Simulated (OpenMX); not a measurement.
# Cr (Cmcm) in OpenMX: reference runs

Aim: a first look at Cr with PBE, on the cell as given and on a disturbed one.

Program: OpenMX 3.8.5. These are calculated values, not measurements. Logs are shortened: lines on timing, memory, paths and dates and some standing lists are left out, and cuts for length are marked.

### 1 Starting point

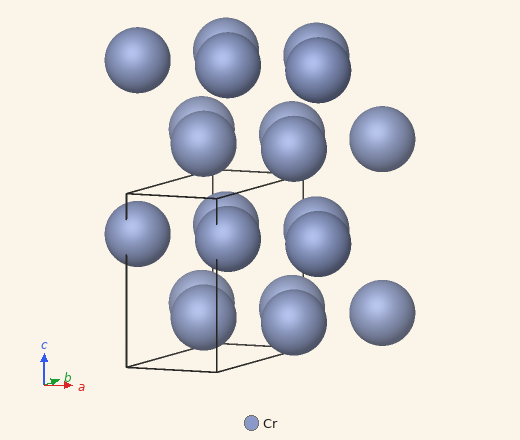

The structure, seen slightly off an axis (chromium light blue).

This isn't the form of Cr at room conditions, which is bcc.

### 2 Single point, PBE, collinear spin, ferromagnetic start

Cr.dat reads:

```
System.CurrrentDirectory             ./
System.Name                          Cr
DATA.PATH                            ./DFT_DATA13
level.of.stdout                      1
level.of.fileout                     0
Species.Number                       1
<Definition.of.Atomic.Species
  Cr  Cr6.0-s3p2d2           Cr_PBE13
Definition.of.Atomic.Species>

Atoms.Number                         2
Atoms.SpeciesAndCoordinates.Unit     FRAC
<Atoms.SpeciesAndCoordinates
    1  Cr    0.8705325800    0.1294674200    0.7500000000   8.500  5.500
    2  Cr    0.1294674200    0.8705325800    0.2500000000   8.500  5.500
Atoms.SpeciesAndCoordinates>

Atoms.UnitVectors.Unit               Ang
<Atoms.UnitVectors
     1.1470505050   -2.4670251200    0.0000000000
     1.1470505050    2.4670251200    0.0000000000
     0.0000000000    0.0000000000    4.0643107400
Atoms.UnitVectors>

scf.XcType                           GGA-PBE
scf.SpinPolarization                 on
scf.ElectronicTemperature            580.226
scf.energycutoff                     400.0
scf.maxIter                          160
scf.EigenvalueSolver                 band
scf.Kgrid                            13 13 7
scf.Mixing.Type                      rmm-diisk
scf.Init.Mixing.Weight               0.01
scf.Min.Mixing.Weight                0.001
scf.Max.Mixing.Weight                0.2
scf.Mixing.History                   40
scf.Mixing.StartPulay                15
scf.criterion                        1.0e-8
scf.stress.tensor                    on
MD.Type                              nomd
```

Potentials or basis: OpenMX 2013 PBE set, Cr6.0-s3p2d2, grid cutoff 400 Ry.

On the command line:

```console
$ openmx Cr.dat -nt 1 > Cr.std
```

Cr.out:

```text
Required cutoff energy (Ryd) for 3D-grids = 400.0000
      Used cutoff energy (Ryd) for 3D-grids = 399.1676, 399.1676, 401.7172
  Num. of grids of a-, b-, and c-axes = 25, 25, 49

  Num.Grid1.    25
  Num.Grid2.    25
  Num.Grid3.    49

  Cell_Volume =    155.227806265922 (Bohr^3)
  GridVol     =      0.005068663062 (Bohr^3)
  Cell vectors (bohr) of the grid cell (gtv)
    gtv_a =  0.086704445980, -0.186480059350,  0.000000000000
    gtv_b =  0.086704445980,  0.186480059350,  0.000000000000
    gtv_c =  0.000000000000,  0.000000000000,  0.156743543491
    |gtv_a| =  0.205651339621
    |gtv_b| =  0.205651339621
    |gtv_c| =  0.156743543491

***********************************************************

***********************************************************
                  SCF history at MD= 1
***********************************************************

   SCF=   1  NormRD=  1.000000000000  Uele= -36.488319620508
   SCF=   2  NormRD=  6.198064292987  Uele= -36.499816553677
   SCF=   3  NormRD=  6.194280543280  Uele= -36.500824894830
   SCF=   4  NormRD=  5.428807296738  Uele= -36.701840311575
   SCF=   5  NormRD=  4.808347498036  Uele= -36.831787521341
   SCF=   6  NormRD=  4.317027379993  Uele= -36.919709943935
   SCF=   7  NormRD=  3.919828948663  Uele= -36.982060256389
   SCF=   8  NormRD=  3.570383361542  Uele= -37.028142601707
   SCF=   9  NormRD=  3.255842686160  Uele= -37.063212795481
   SCF=  10  NormRD=  2.967524417064  Uele= -37.090604085314
[... 19 lines left out ...]
   SCF=  30  NormRD=  0.000027807077  Uele= -37.209885421022
   SCF=  31  NormRD=  0.000013537186  Uele= -37.209884133107
   SCF=  32  NormRD=  0.000006847930  Uele= -37.209884082492
   SCF=  33  NormRD=  0.000000985557  Uele= -37.209884454807
   SCF=  34  NormRD=  0.000001443403  Uele= -37.209884399595
   SCF=  35  NormRD=  0.000001995971  Uele= -37.209884417536
   SCF=  36  NormRD=  0.000001126868  Uele= -37.209884389904
   SCF=  37  NormRD=  0.000000193293  Uele= -37.209884337965
   SCF=  38  NormRD=  0.000000132520  Uele= -37.209884353264
   SCF=  39  NormRD=  0.000000039226  Uele= -37.209884357312

***********************************************************
        Total energy (Hartree) at MD = 1
***********************************************************

  Uele.        -37.209884357312

  Ukin.         79.963439983547
  UH0.       -2320.454805310043
  UH1.           0.008964030794
  Una.         -79.585955666700
  Unl.         -10.189243194794
  Uxc0.        -11.321190360590
  Uxc1.        -11.321190362915
  Ucore.      2177.927499900267
  Uhub.          0.000000000000
  Ucs.           0.000000000000
  Uzs.           0.000000000000
  Uzo.           0.000000000000
  Uef.           0.000000000000
  UvdW           0.000000000000
  Utot.       -174.972480980432

  Note:
[... 19 lines left out ...]
  (see also PRB 72, 045121(2005) for the energy contributions)

  Chemical potential (Hartree)      -0.239133222606

***********************************************************
           Eigenvalues (Hartree) of SCF KS-eq.
***********************************************************

   Chemical Potential (Hatree) =  -0.23913322260563
   Number of States            =  27.99999999999993
   Eigenvalues
              Up-spin           Down-spin

   kloop=0
   k1=  -0.46154 k2=  -0.46154 k3=  -0.42857

    1   -2.87097778820569  -2.87097779018906
    2   -2.87064756679552  -2.87064756877775
    3   -1.83421668906404  -1.83421669129115
    4   -1.83408937772488  -1.83408937994996
    5   -1.80846468856998  -1.80846469078545
    6   -1.80808997906239  -1.80808998126345
[... 14 lines left out ...]
   21    0.10043641557987   0.10043641305724
   22    0.10269810360954   0.10269810110508
   [... 16 higher levels ...]

   kloop=1
   k1=  -0.46154 k2=  -0.46154 k3=  -0.28571

    1   -2.87134329017950  -2.87134329216396
    2   -2.87041596415712  -2.87041596613833
    3   -1.83209980214700  -1.83209980436941
    4   -1.83199491955734  -1.83199492177421
    5   -1.81112903657460  -1.81112903880368
    6   -1.80966288495191  -1.80966288716426
[... 14 lines left out ...]
   21    0.11994641537949   0.11994641277908
   22    0.12607904192867   0.12607903938362
   [... 16 higher levels ...]

   [... 589 further k-points ...]

   kloop=591
   k1=   0.00000 k2=  -0.00000 k3=   0.00000

    1   -2.87743057998500  -2.87743058197739
    2   -2.86929693212048  -2.86929693409975
    3   -1.83541755421542  -1.83541755651515
    4   -1.81488955979804  -1.81488956196412
    5   -1.80615928557935  -1.80615928772965
    6   -1.80084093816764  -1.80084094041389
[... 14 lines left out ...]
   21    0.12604212808946   0.12604212562045
   22    0.43664155195093   0.43664154902440
   [... 16 higher levels ...]

***********************************************************
                   Mulliken populations
***********************************************************

  Total spin moment (muB)  -0.000000094

                    Up spin      Down spin     Sum           Diff
      1   Cr      6.999999976  7.000000024  14.000000000  -0.000000047
      2   Cr      6.999999976  7.000000024  14.000000000  -0.000000047

 Sum of MulP: up   =    14.00000 down          =    14.00000
              total=    28.00000 ideal(neutral)=    28.00000

  Decomposed Mulliken populations

    1   Cr          Up spin      Down spin     Sum           Diff
            multiple
  s           0    0.997127968  0.997127968   1.994255936  -0.000000000
   sum over m      0.997127968  0.997127968   1.994255936  -0.000000000
  s           1    0.287661083  0.287661084   0.575322167  -0.000000001
   sum over m      0.287661083  0.287661084   0.575322167  -0.000000001
  s           2    0.010231723  0.010231723   0.020463447  -0.000000000
   sum over m      0.010231723  0.010231723   0.020463447  -0.000000000
   sum over m+mul  1.295020774  1.295020775   2.590041550  -0.000000001
  px          0    0.982085457  0.982085457   1.964170914  -0.000000000
  py          0    0.988501256  0.988501256   1.977002511  -0.000000000
  pz          0    0.985941282  0.985941282   1.971882564  -0.000000000
   sum over m      2.956527994  2.956527994   5.913055988  -0.000000000
  px          1    0.100765956  0.100765957   0.201531914  -0.000000001
  py          1    0.145305967  0.145305969   0.290611936  -0.000000002
  pz          1    0.127252564  0.127252567   0.254505131  -0.000000002
   sum over m      0.373324488  0.373324493   0.746648981  -0.000000005
   sum over m+mul  3.329852482  3.329852487   6.659704969  -0.000000005
  d3z^2-r^2   0    0.499305419  0.499305428   0.998610847  -0.000000009
  dx^2-y^2    0    0.522482556  0.522482561   1.044965117  -0.000000005
  dxy         0    0.423657049  0.423657055   0.847314104  -0.000000006
  dxz         0    0.408696327  0.408696334   0.817392661  -0.000000006
  dyz         0    0.538269689  0.538269702   1.076539391  -0.000000013
   sum over m      2.392411040  2.392411080   4.784822120  -0.000000040
  d3z^2-r^2   1   -0.002952872 -0.002952872  -0.005905744  -0.000000000
  dx^2-y^2    1   -0.001771423 -0.001771423  -0.003542846  -0.000000000
  dxy         1   -0.006388470 -0.006388470  -0.012776940  -0.000000000
  dxz         1   -0.004192029 -0.004192028  -0.008384057  -0.000000000
  dyz         1   -0.001979526 -0.001979526  -0.003959052  -0.000000000
   sum over m     -0.017284320 -0.017284319  -0.034568639  -0.000000001
   sum over m+mul  2.375126720  2.375126761   4.750253481  -0.000000041

    2   Cr          Up spin      Down spin     Sum           Diff
            multiple
  s           0    0.997127968  0.997127968   1.994255936  -0.000000000
   sum over m      0.997127968  0.997127968   1.994255936  -0.000000000
  s           1    0.287661083  0.287661084   0.575322167  -0.000000001
   sum over m      0.287661083  0.287661084   0.575322167  -0.000000001
  s           2    0.010231723  0.010231723   0.020463447  -0.000000000
   sum over m      0.010231723  0.010231723   0.020463447  -0.000000000
   sum over m+mul  1.295020774  1.295020775   2.590041550  -0.000000001
  px          0    0.982085457  0.982085457   1.964170914  -0.000000000
  py          0    0.988501256  0.988501256   1.977002511  -0.000000000
  pz          0    0.985941282  0.985941282   1.971882564  -0.000000000
   sum over m      2.956527994  2.956527994   5.913055988  -0.000000000
  px          1    0.100765956  0.100765957   0.201531914  -0.000000001
  py          1    0.145305967  0.145305969   0.290611936  -0.000000002
  pz          1    0.127252564  0.127252567   0.254505131  -0.000000002
   sum over m      0.373324488  0.373324493   0.746648981  -0.000000005
   sum over m+mul  3.329852482  3.329852487   6.659704969  -0.000000005
  d3z^2-r^2   0    0.499305419  0.499305428   0.998610848  -0.000000009
  dx^2-y^2    0    0.522482556  0.522482561   1.044965117  -0.000000005
  dxy         0    0.423657049  0.423657055   0.847314104  -0.000000006
  dxz         0    0.408696327  0.408696334   0.817392661  -0.000000006
  dyz         0    0.538269689  0.538269702   1.076539391  -0.000000013
   sum over m      2.392411040  2.392411080   4.784822120  -0.000000040
  d3z^2-r^2   1   -0.002952872 -0.002952872  -0.005905744  -0.000000000
  dx^2-y^2    1   -0.001771423 -0.001771423  -0.003542846  -0.000000000
  dxy         1   -0.006388470 -0.006388470  -0.012776940  -0.000000000
  dxz         1   -0.004192029 -0.004192028  -0.008384057  -0.000000000
  dyz         1   -0.001979526 -0.001979526  -0.003959052  -0.000000000
   sum over m     -0.017284320 -0.017284319  -0.034568639  -0.000000001
   sum over m+mul  2.375126720  2.375126761   4.750253482  -0.000000041

***********************************************************
       xyz-coordinates (Ang) and forces (Hartree/Bohr)
***********************************************************

<coordinates.forces
  2
    1    Cr     1.14705  -1.82823   3.04823  -0.000000095030  0.002949946241  0.000090641497
    2    Cr     1.14705   1.82823   1.01608   0.000000095031 -0.002949946223 -0.000090641497
coordinates.forces>

***********************************************************
       Fractional coordinates of the final structure
***********************************************************

     1     Cr     0.87053258000000   0.12946742000000   0.75000000000000
     2     Cr     0.12946742000000   0.87053258000000   0.25000000000000
```

Run time: 8.3 min. Hardware: 1 thread of Intel Xeon Platinum 8488C (Sapphire Rapids), shared host; peak memory 0.52 GiB.

What came out:

```yaml
Free_energy: -4761.2669 eV
Pressure: 10.1 GPa
Largest_force: 0.152 eV/Å
Band_gap_on_the_k_mesh: none (metal or under the smearing width)
Net_moment: 0.00 μB per cell
```

Forces on the atoms (eV/Å):
```
Cr   0.000  0.152  0.005
Cr   0.000 -0.152 -0.005
```

Levels at points of the mesh, in eV from the Fermi level:
Spin up:
```csv
k point,band 10,band 11,band 12,band 13,band 14,band 15,band 16,band 17,band 18,band 19
"(0.00, 0.00, 0.00)",-4.35,-2.21,-1.98,-0.87,0.19,0.99,1.02,1.06,1.69,1.81
```
Spin down:
| k point | band 12 | band 13 | band 14 | band 15 | band 16 | band 17 |
| --- | --- | --- | --- | --- | --- | --- |
| (0.00, 0.00, 0.00) | -1.98 | -0.87 | 0.19 | 0.99 | 1.02 | 1.06 |

Caveat: the starting moments collapsed, and a magnetic state may lie lower; the basis of atomic orbitals isn't converged, which shifts pressures, moduli and gaps.

### 3 Single point, PBE, collinear spin, ferromagnetic start (atoms moved at random, drawn with an rms of 0.05 Å)

Cr.dat: that of step 2 with these lines changed.

```diff
@@ -13,4 +13,4 @@
 <Atoms.SpeciesAndCoordinates
-    1  Cr    0.8705325800    0.1294674200    0.7500000000   8.500  5.500
-    2  Cr    0.1294674200    0.8705325800    0.2500000000   8.500  5.500
+    1  Cr    0.8802440000    0.1379880000    0.7407450000   8.500  5.500
+    2  Cr    0.0901360000    0.8495590000    0.2571210000   8.500  5.500
 Atoms.SpeciesAndCoordinates>
```

Potentials or basis: OpenMX 2013 PBE set, Cr6.0-s3p2d2, grid cutoff 400 Ry.

On the command line:

```console
$ openmx Cr.dat -nt 1 > Cr.std
```

Run time: 5 min. Hardware: 1 thread of Intel Xeon Platinum 8488C (Sapphire Rapids), shared host; peak memory 0.52 GiB.

Results (log left out):

| Property | Result |
| --- | --- |
| Free energy | -4761.2506 eV |
| Pressure | 10.9 GPa |
| Largest force | 1.016 eV/Å |
| Band gap on the k mesh | none (metal or under the smearing width) |
| Net moment | 0.00 μB per cell |

Forces on the atoms (eV/Å):
```
Cr   0.469  0.304  0.848
Cr  -0.459 -0.297 -0.849
```

Caveat: the starting moments collapsed, and a magnetic state may lie lower; the basis of atomic orbitals isn't converged, which shifts pressures, moduli and gaps.
